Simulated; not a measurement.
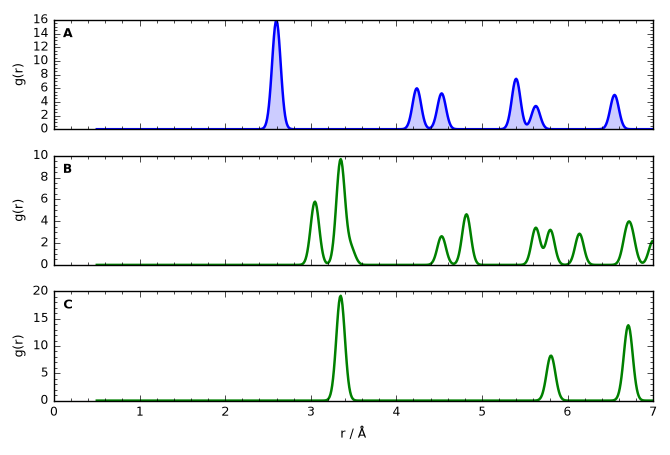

Calculated partial radial distribution functions of Hf2S, each distance broadened by a Gaussian of σ = 0.05 Å. It is based on the geometry relaxed with the program, DFT PBEsol, scalar-relativistic, plane waves, PAW.

```cif
data_structure
_symmetry_space_group_name_H-M 'P6_3/mmc'
_symmetry_Int_Tables_number 194
_cell_length_a 3.3466
_cell_length_b 3.3466
_cell_length_c 11.6642
_cell_angle_alpha 90.000
_cell_angle_beta 90.000
_cell_angle_gamma 120.000
_cell_volume 113.13
loop_
_atom_site_label
_atom_site_type_symbol
_atom_site_symmetry_multiplicity
_atom_site_Wyckoff_symbol
_atom_site_fract_x
_atom_site_fract_y
_atom_site_fract_z
_atom_site_occupancy
Hf1 Hf 4 f 0.66667 0.33333 0.89862 1
S1 S 2 b 0.00000 0.00000 0.75000 1
```

Q: Assign each lettered curve to its atom pair.

A: panel A is Hf–S (first distance 2.60 Å); panel B is Hf–Hf (first distance 3.05 Å); panel C is S–S (first distance 3.35 Å).

Q: Tabulate the first and second shells, merging distances less than 0.12 Å apart and averaging over sites.

A:
```tsv
pair	first shell (Å)	neighbours in it	second shell (Å)	neighbours in the second
Hf–S	2.60	3 S per Hf	4.24	3
Hf–Hf	3.05	3 Hf per Hf	3.35	6
S–S	3.35	6 S per S	5.80–5.83	8
```

The PBEsol cell relaxation behind this (6 atoms in its input) took 3.9 min (wall time) on one thread of Intel Xeon Platinum 8175M (Skylake/Cascade Lake). Command: `dft run input.yaml --threads 1 --pin off --max-ram 2560MiB --backend cpu --events-out ev --progress --plain --runs-dir out`. The host was shared with other jobs. The program was a development build.
